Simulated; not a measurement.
# Two runs on GaP

System: GaP (F-43m, 2 atoms in the cell).
Method of run 1: DFT PBE, scalar-relativistic, plane waves, PAW, no spin polarisation.

The structure derives from an entry of the Crystallography Open Database. Text and figures count atoms from 1; the logs count them from 0 in places.

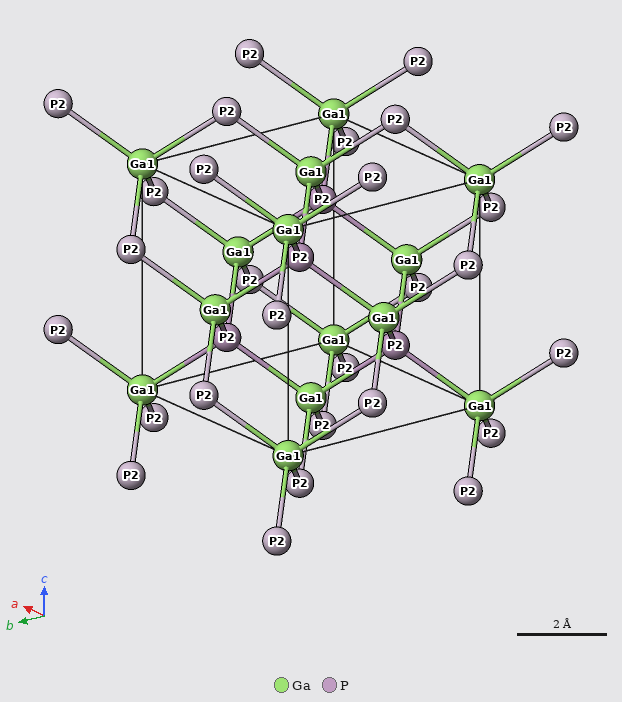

**Figure 1.** The structure (ball-and-stick view of the cell 4 times as large as that of the calculation, set on its symmetry axes, seen at an oblique angle; neighbours outside the cell are drawn fainter; atoms are numbered from 1 in the order of the input). Near neighbours in the crystal (not all of them lie inside the picture): Ga has 4 P at 2.36 Å; P has 4 Ga at 2.36 Å.

**Input, run 1**
```yaml
crystal:
  lattice:
    - [0.0, 2.72525, 2.72525]
    - [2.72525, 0.0, 2.72525]
    - [2.72525, 2.72525, 0.0]
  atoms:
    - { symbol: Ga, position: [0.0, 0.0, 0.0] }
    - { symbol: P, position: [0.75, 0.75, 0.75] }
basis:
  ecutwfc: 420
kpoints:
  mp_grid: { grid: [10, 10, 10] }
hamiltonian:
  xc: pbe
scf:
  occupations: { method: gaussian, width: 0.05 }
output:
  forces: true
  stress: true
  eigenvalues: true
  write_density: true
  write_potential: true
  elf: true
  volumetric_format: npy
```

Command:
```bash
dft run input.yaml --threads 1 --pin off --max-ram 2560MiB --backend cpu --events-out ev --progress --plain --runs-dir out
```

Hardware: 1 thread of Intel Xeon @ 2.70GHz, 189 GiB of memory available, shared host.

**Output, shortened to warnings, some set-up lines, iterations and results (run 1)**
```
Basis set: ecut = 420 eV, 749 PW (Γ), exchange–correlation on 54×54×54 points (8 copies of the dense FFT grid, shifted against one another)
Symmetry: 24 space group operations
k-points: 47 of 1000 (time reversal used)
Initial density: superposition of atomic densities (neutral atoms: chi_scale 0, normalization atom), corrected by the library's trained network
[...]
SCF iter   1: F=—  HF=-4539.550944 eV  |F-HF|=—  |Δ(HF+E_count)|=         —  Δρ=1.61e-3  dr2=1.45e-3  ethr=1.77e-3  ⟨swp⟩=6.1  Hψ=4018  notcnv=0
SCF iter   2: F=—  HF=-4539.550046 eV  |F-HF|=—  |Δ(HF+E_count)|=   8.98e-4  Δρ=1.32e-3  dr2=4.77e-4  ethr=8.03e-6  ⟨swp⟩=2.3  Hψ=1504  notcnv=0
SCF iter   3: F=—  HF=-4539.549841 eV  |F-HF|=—  |Δ(HF+E_count)|=   2.05e-4  Δρ=4.29e-4  dr2=5.74e-5  ethr=2.65e-6  ⟨swp⟩=2.0  Hψ=997  notcnv=0
SCF iter   4: F=—  HF=-4539.549886 eV  |F-HF|=—  |Δ(HF+E_count)|=   4.49e-5  Δρ=1.20e-4  dr2=4.06e-6  ethr=3.19e-7  ⟨swp⟩=2.0  Hψ=1032  notcnv=0
SCF iter   5: F=—  HF=-4539.549886 eV  |F-HF|=—  |Δ(HF+E_count)|=   7.91e-7  Δρ=3.29e-5  dr2=4.01e-7  ethr=2.26e-8  ⟨swp⟩=2.0  Hψ=1048  notcnv=0
SCF iter   6: F=-4539.549887 eV  HF=-4539.549887 eV  |F-HF|=2.61e-8  |Δ(HF+E_count)|=   4.32e-7  Δρ=9.49e-6  dr2=2.28e-8  ethr=5.56e-10  ⟨swp⟩=11.0  Hψ=4671  notcnv=0
SCF 1 converged in 6 iterations: F = -4539.549887 eV  dr2 = 2.28e-8
SCF converged after 6 iterations
Free energy (F): -4539.549887 eV
Harris-Foulkes:  -4539.549887 eV  (|F-HF|=2.61e-8)
Internal energy: -4539.549887 eV  (E = F + TS)
E sigma→0 (E₀):  -4539.549887 eV
Fermi energy:    7.886791 eV
--- Per-component energies (eV) ---
  E_band       = -58.225635
  E_kinetic    = 186.305227
  E_local      = -2200.436104  (includes V_loc(G=0)·N_el)
  E_nonlocal   = 458.823564
  E_hartree    = 1017.533676
  E_xc         = -130.787836
  E_vxc        = -119.039685  (∫ρ·V_xc dr)
  E_paw        = -2558.343366  (= ΣΔE_a)
  E_vpaw       = -418.939930  (= ΣTr[D̂ρ^β])
  E_aug_tail   = -0.000104  (compensation charges beyond the density's cutoff)
  E_ewald      = -1312.644944
  E_smearing   = -0.000000  (= −TS)
  E_closure    = 0.000000  (closes the sum)
  Σ components = -4539.549887   (vs F -4539.549887, Δ=0.00e0)
--- Forces (eV/Å), atoms counted from 1 ---
  atom   1  Ga    -0.00000000     0.00000000    -0.00000000
  atom   2  P      0.00000000    -0.00000000    -0.00000000
  max |Σ_I F_I| component: 1.30e-16 eV/Å
--- Stress (GPa, compression-positive) ---
        2.507060      -0.000000      -0.000000
        0.000000       2.507060       0.000000
       -0.000000       0.000000       2.507060
  P = ⅓ Tr σ = 2.5071 GPa (25.071 kbar)
```

The input of run 2 differs as follows (lines with − go, lines with + come):
```diff
-  mp_grid: { grid: [10, 10, 10] }
+  mp_grid: { grid: [8, 8, 8] }
```

What does this change do to the results?

The free energy of run 2 is 1.0 meV per atom higher, which measures how much it depends on this numerical setting. The gap on the mesh goes from 1.61 to 1.64 eV. The number of SCF iterations is the same. The irreducible k-points go from 47 to 29. On the same kind of shared host run 2 took about 0.69 times as long.

**Output, shortened to warnings, some set-up lines, iterations and results (run 2)**
```
Basis set: ecut = 420 eV, 749 PW (Γ), exchange–correlation on 54×54×54 points (8 copies of the dense FFT grid, shifted against one another)
Symmetry: 24 space group operations
k-points: 29 of 512 (time reversal used)
Initial density: superposition of atomic densities (neutral atoms: chi_scale 0, normalization atom), corrected by the library's trained network
[...]
SCF iter   1: F=—  HF=-4539.548918 eV  |F-HF|=—  |Δ(HF+E_count)|=         —  Δρ=1.57e-3  dr2=1.33e-3  ethr=1.77e-3  ⟨swp⟩=6.2  Hψ=2506  notcnv=0
SCF iter   2: F=—  HF=-4539.548048 eV  |F-HF|=—  |Δ(HF+E_count)|=   8.70e-4  Δρ=1.30e-3  dr2=4.64e-4  ethr=7.41e-6  ⟨swp⟩=2.3  Hψ=923  notcnv=0
SCF iter   3: F=—  HF=-4539.547845 eV  |F-HF|=—  |Δ(HF+E_count)|=   2.03e-4  Δρ=4.33e-4  dr2=5.79e-5  ethr=2.58e-6  ⟨swp⟩=2.2  Hψ=613  notcnv=0
SCF iter   4: F=—  HF=-4539.547891 eV  |F-HF|=—  |Δ(HF+E_count)|=   4.60e-5  Δρ=1.28e-4  dr2=4.36e-6  ethr=3.22e-7  ⟨swp⟩=2.0  Hψ=644  notcnv=0
SCF iter   5: F=—  HF=-4539.547891 eV  |F-HF|=—  |Δ(HF+E_count)|=   7.95e-8  Δρ=3.16e-5  dr2=4.32e-7  ethr=2.42e-8  ⟨swp⟩=2.0  Hψ=637  notcnv=0
SCF iter   6: F=-4539.547891 eV  HF=-4539.547891 eV  |F-HF|=2.18e-8  |Δ(HF+E_count)|=   4.56e-7  Δρ=1.08e-5  dr2=2.88e-8  ethr=5.56e-10  ⟨swp⟩=11.0  Hψ=2906  notcnv=0
SCF 1 converged in 6 iterations: F = -4539.547891 eV  dr2 = 2.88e-8
SCF converged after 6 iterations
Free energy (F): -4539.547891 eV
Harris-Foulkes:  -4539.547891 eV  (|F-HF|=2.18e-8)
Internal energy: -4539.547891 eV  (E = F + TS)
E sigma→0 (E₀):  -4539.547891 eV
Fermi energy:    7.906503 eV
--- Per-component energies (eV) ---
  E_band       = -58.220066
  E_kinetic    = 186.315149
  E_local      = -2200.454362  (includes V_loc(G=0)·N_el)
  E_nonlocal   = 458.831764
  E_hartree    = 1017.548677
  E_xc         = -130.787459
  E_vxc        = -119.039702  (∫ρ·V_xc dr)
  E_paw        = -2558.356612  (= ΣΔE_a)
  E_vpaw       = -418.962780  (= ΣTr[D̂ρ^β])
  E_aug_tail   = -0.000104  (compensation charges beyond the density's cutoff)
  E_ewald      = -1312.644944
  E_smearing   = -0.000000  (= −TS)
  E_closure    = 0.000000  (closes the sum)
  Σ components = -4539.547891   (vs F -4539.547891, Δ=0.00e0)
--- Forces (eV/Å), atoms counted from 1 ---
  atom   1  Ga    -0.00000000     0.00000000    -0.00000000
  atom   2  P      0.00000000    -0.00000000    -0.00000000
  max |Σ_I F_I| component: 1.30e-16 eV/Å
--- Stress (GPa, compression-positive) ---
        2.505250      -0.000000      -0.000000
        0.000000       2.505250       0.000000
       -0.000000       0.000000       2.505250
  P = ⅓ Tr σ = 2.5053 GPa (25.053 kbar)
```

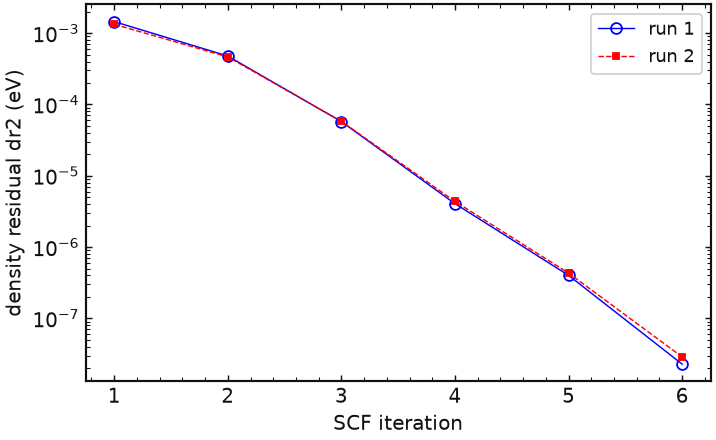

**Figure 2.** Convergence of the two runs: density residual dr2 against the SCF iteration. Run 1 takes 6 iterations in all, and run 2 takes 6.

**The two runs side by side**

```csv
quantity,run 1,run 2
outcome,converged,converged
free energy per atom (eV),−2269.7749,−2269.7739
gap on the mesh (eV),1.61,1.64
pressure (GPa),2.51,2.51
largest force (eV/Å),0.000,0.000
SCF iterations,6,6
irreducible k-points,47,29
plane waves at Γ,749,749
wall time (shared host),5.5 s,3.8 s
```
